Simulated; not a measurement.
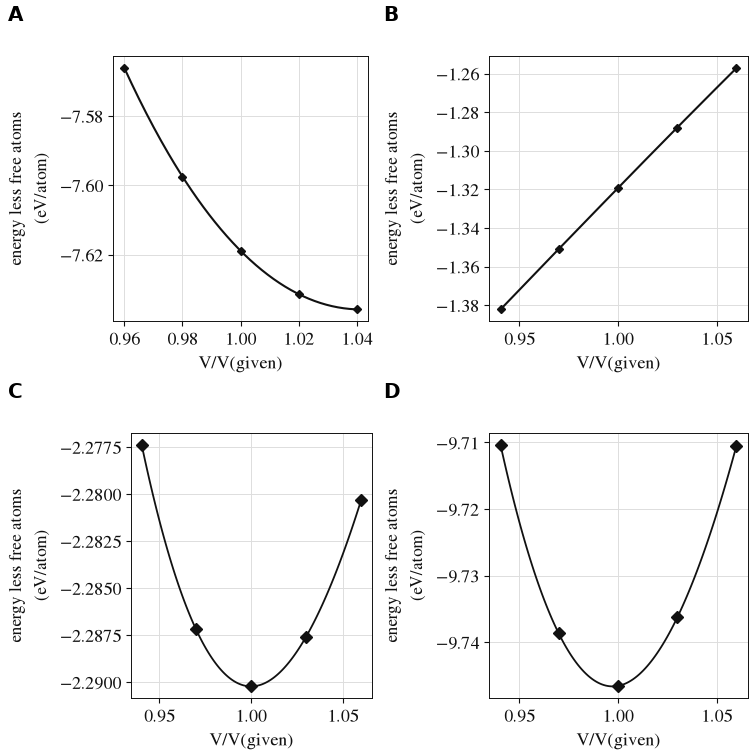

Each panel shows the energy less free atoms against V/V(given) for one of these solids: AgI, Fm-3m (No. 225), 29.2 Å³/atom; HBr, Fmmm (No. 69), 23.7 Å³/atom; HfTc, Pm-3m (No. 221), 17.5 Å³/atom; ZrPt, Pm-3m (No. 221), 18.1 Å³/atom.

Method: periodic Kohn-Sham DFT of a crystal at fixed atoms, scaled to the stated factor times the given cell; pressure positive in compression, energy less spherical unpolarised free atoms. Level: PBE.

**Which panel belongs to which solid?**

A is ZrPt (energy less free atoms from −7.6358 eV/atom to −7.5662 eV/atom); B is HBr (energy less free atoms from −1.3822 eV/atom to −1.2572 eV/atom); C is AgI (energy less free atoms from −2.2902 eV/atom to −2.2774 eV/atom, V0 29.19 Å³/atom, B0 34.6 GPa); D is HfTc (energy less free atoms from −9.7466 eV/atom to −9.7104 eV/atom, V0 17.44 Å³/atom, B0 186 GPa).

For AgI, limits of the calculation: no spin-orbit coupling on heavy atoms.

For HBr, limits of the calculation: the volumes run don't bracket the minimum of the energy, so any equilibrium value is extrapolated; the atomic fractions, and in a volume scan the shape, are frozen while scaling, which makes layered, chain and framework solids too stiff.

For HfTc, limits of the calculation: no spin-orbit coupling on heavy atoms.

For ZrPt, limits of the calculation: no spin-orbit coupling on heavy atoms; the volumes run don't bracket the minimum of the energy, so any equilibrium value is extrapolated.

Run times: 20 timed runs behind this (inputs of 2 atoms) took 2.8 to 79 s of wall time each (median 37 s), on one thread of various AMD EPYC, Arm Neoverse and Intel Xeon processors. Launch command: `dft run input.yaml --threads 1 --pin off --max-ram 2048MiB --backend cpu --events-out ev --progress --plain --runs-dir out`. The hosts were shared, and the program was a development build.
